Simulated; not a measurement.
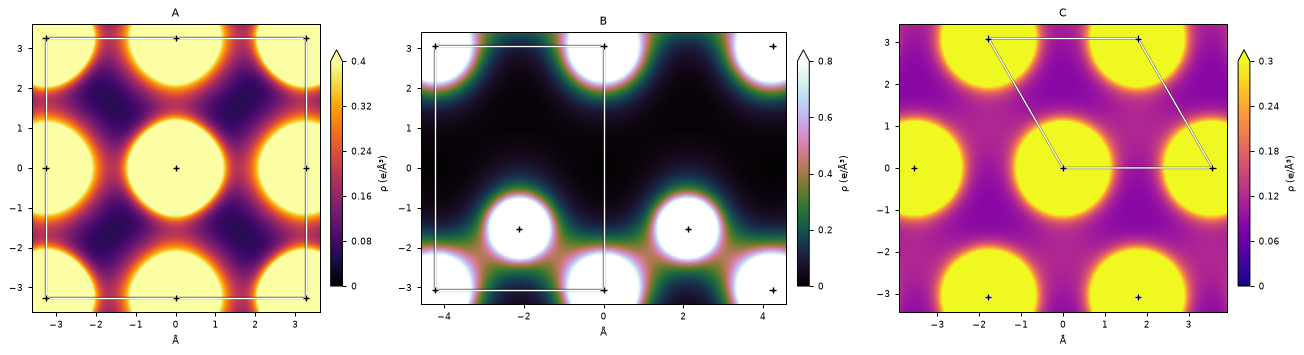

The valence pseudo-density of 3 systems, each on a plane through atoms (crosses mark nuclei in the plane).

Level of theory: Kohn-Sham DFT of a periodic cell, PBE, built-in PAW.

System 1: GaSb, the (010) plane of the conventional cell. Space group Imm2; not relaxed (largest force 0.3 eV/Å); computed pressure about 2 GPa in this cell.

```
Sb Ga
1.0
    -2.99782    2.99782    0.00000
     3.12018    3.12018    0.00000
     0.00000    0.00000   -6.11800
Sb Ga
2 2
Direct
  0.50000 0.00000 0.75000
  0.00000 0.50000 0.25000
  0.50000 0.50000 0.50000
  0.00000 0.00000 0.00000
```

System 2: Y, the (001) plane of the conventional cell. Space group P6₃/mmc; a cell that goes back to a database of computed crystals (as listed there, or changed since), not necessarily the ambient phase.

```yaml
crystal:
  lattice:
    - [3.56819, 0.00000, 0.00000]
    - [-1.78409, 3.09014, 0.00000]
    - [0.00000, 0.00000, 11.60235]
  atoms:
    - { symbol: Y, position: [0.66667, 0.33333, 0.75000] }
    - { symbol: Y, position: [0.00000, 0.00000, 0.50000] }
    - { symbol: Y, position: [0.33333, 0.66667, 0.25000] }
    - { symbol: Y, position: [0.00000, 0.00000, 0.00000] }
```

System 3: LaSb, the (010) plane of the conventional cell. Space group Fm-3m.

```
La Sb
1.0
     6.53298    0.00000    0.00000
     0.00000    6.53298    0.00000
     0.00000    0.00000    6.53298
La Sb
4 4
Direct
  0.00000 0.00000 0.00000
  0.50000 0.50000 0.00000
  0.50000 0.00000 0.50000
  0.00000 0.50000 0.50000
  0.50000 0.00000 0.00000
  0.00000 0.50000 0.00000
  0.00000 0.00000 0.50000
  0.50000 0.50000 0.50000
```

Match each panel to its system.

Answer. Panel A is system 3, LaSb: the plane holds La and Sb. La–Sb (3.27 Å): ρ is about 0.2 e/Å³ halfway. Panel B is system 1, GaSb: the plane holds Sb and Ga. Ga–Sb (2.61 Å): ρ is about 0.44 e/Å³ halfway. Panel C is system 2, Y: the plane holds Y. Y–Y (3.57 Å): ρ is about 0.1 e/Å³ halfway.

Timing: 3 timed runs behind this (PBE single point; inputs of 2 to 4 atoms) took 2.2 to 4.2 s of wall time each, on 1 to 2 threads of Intel Xeon 6975P-C (Granite Rapids) or Intel Xeon at 2.3 GHz. Launch command of the longest: `dft run input.yaml --threads 2 --pin off --max-ram 5632MiB --backend cpu --events-out ev --progress --plain --runs-dir out`. The hosts were shared with other jobs. The program was a development build.
